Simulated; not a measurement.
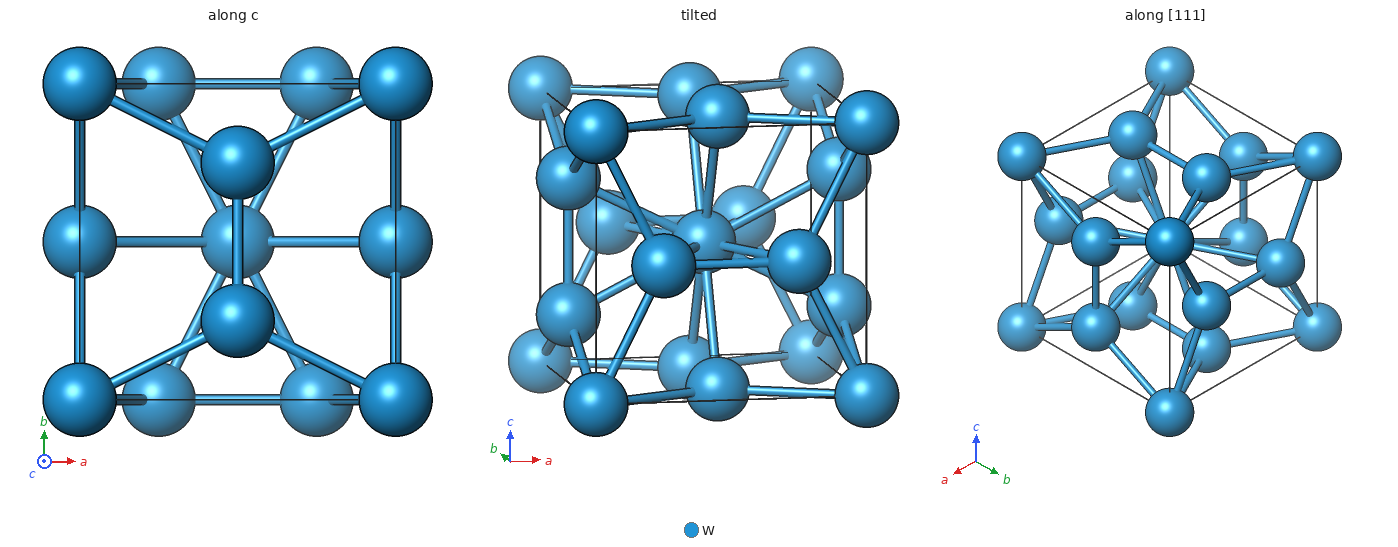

View along the c axis, slightly off an axis and along [111], drawn as a ball-and-stick model. The frame is the conventional unit cell; atoms at its boundary are shown with their periodic copies.

The cell is given by a = 5.435 Å, b = 5.435 Å, c = 5.435 Å, α = 90.00°, β = 90.00°, γ = 90.00°.

The composition is W.

> Space group?

Pm-3n (No. 223), with W on 2a and W on 6c.

> Which prototype does it follow?

Β-tungsten (A15) type.

The structure comes from a structure as deposited in the Crystallography Open Database. The cell was then strained or its atoms displaced on purpose. It was run through an electronic-structure code as a DFT input.

At this level of theory the run's own cell isn't at rest (stretched, at -45 GPa), so its distances can differ from those at equilibrium, the more so the softer the solid.

Run time: the PBEsol single point behind this (8 atoms in its input) took 8.8 s of wall time on 2 threads of Arm Neoverse V2, with a peak memory of 0.59 GiB. The host was shared with other jobs. The program was a development build.
